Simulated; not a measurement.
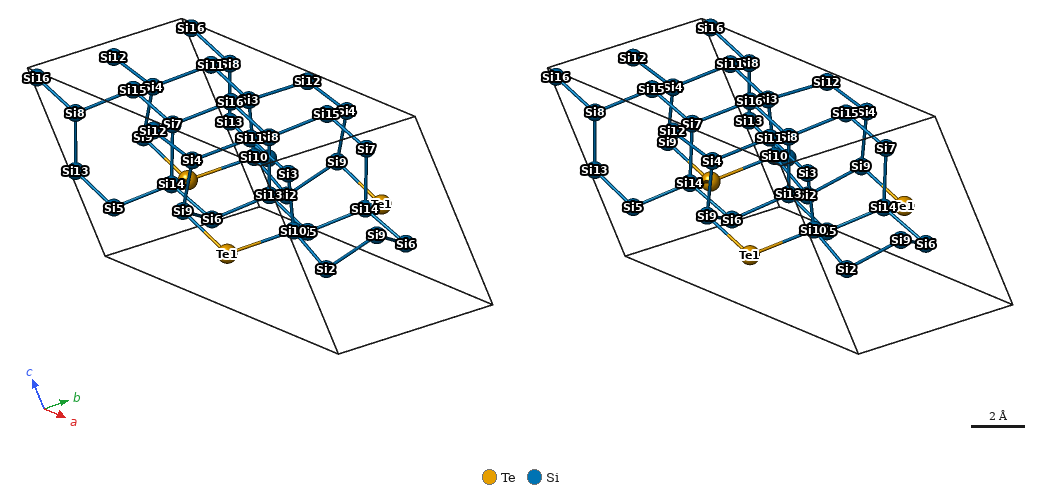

Two geometries of a defect cell of composition Si15Te (cell charge +2), drawn at one scale. One is the start of a relaxation, the other its converged end. A ball-and-stick model of the conventional cell (2 times the calculation's cell) (origin shifted), seen from a free direction. Lengths and directions refer to the drawn axes.

Theory: DFT PBE, scalar-relativistic, plane waves, PAW. Settings: plane-wave cutoff 420 eV; k-point mesh 2 × 2 × 2; occupations gaussian; smearing width 0.01 eV; no spin polarisation; atoms relaxed in a fixed cell; force threshold 0.025 eV/Å; at most 45 steps.

> Which one is relaxed?

The right one is the relaxed one. Case: Te on a Si site (a), charge +2, atoms relaxed at the host's cell. The largest move is that of Si9, 0.27 Å along [1 0 −2]. Largest moves by element: Si 0.27 Å, Te 0.15 Å. The cell doesn't change. Among the contacts that change: Te1–Si9 2.732 → 2.613 Å, Si6–Si14 2.281 → 2.343 Å, Si4–Si9 2.278 → 2.333 Å, Te1–Si10 2.652 → 2.604 Å. Among the angles between lasting bonds that change: Te1–Si9–Si2 94.9° → 101.9°, Te1–Si14–Si6 109.1° → 103.6°, Si9–Te1–Si12 115.3° → 110.0°. The energy falls by 0.172 eV per cell of the calculation in 5 geometry steps. Largest force component: 0.77 eV/Å at the start, 0.004 eV/Å at the end. Cost: 29 s on 4 threads of Intel(R) Xeon(R) Processor @ 2.10GHz (Emerald Rapids), with other jobs on the host, peak memory 0.9 GiB.

Limits of the set-up: the periodic images lie only 7.7 Å apart, so the values are limited by the cell's size; the cell is charged, on a uniform background, and energies carry no finite-size correction.
